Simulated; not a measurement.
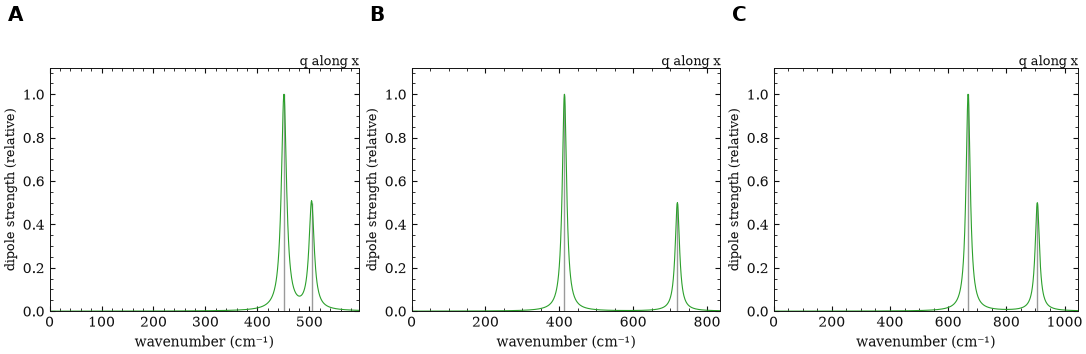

Each panel shows the polar optical modes, transverse and longitudinal, approaching the zone centre along x for one of these solids: AlN, F-43m (No. 216), 10.2 Å³/atom; AlP, F-43m (No. 216), 19.7 Å³/atom; MgO, Fm-3m (No. 225), 8.9 Å³/atom.

Method: optical phonons of an insulator on the approach to the zone centre along x, y and z with the field of polar modes, imaginary frequencies are negative; plane waves with PAW datasets. Level: LDA, no spin polarisation.

**Match the panels to the solids.**

A is AlP (strongest line at 451.1, highest clear line at 504.3 cm⁻¹); B is MgO (strongest line at 413.9, highest clear line at 719.6 cm⁻¹); C is AlN (strongest line at 668.6, highest clear line at 906.3 cm⁻¹).

For AlP, limits of the calculation: response not fully shown to be converged on the k mesh.

Timing: 3 timed runs behind this (LDA phonon) took 23 to 58 s of wall time each, on one thread of Intel Xeon at 2.5 GHz (Skylake/Cascade Lake) or Intel Xeon at 2.7 GHz. The hosts were shared, and the program was a development build.
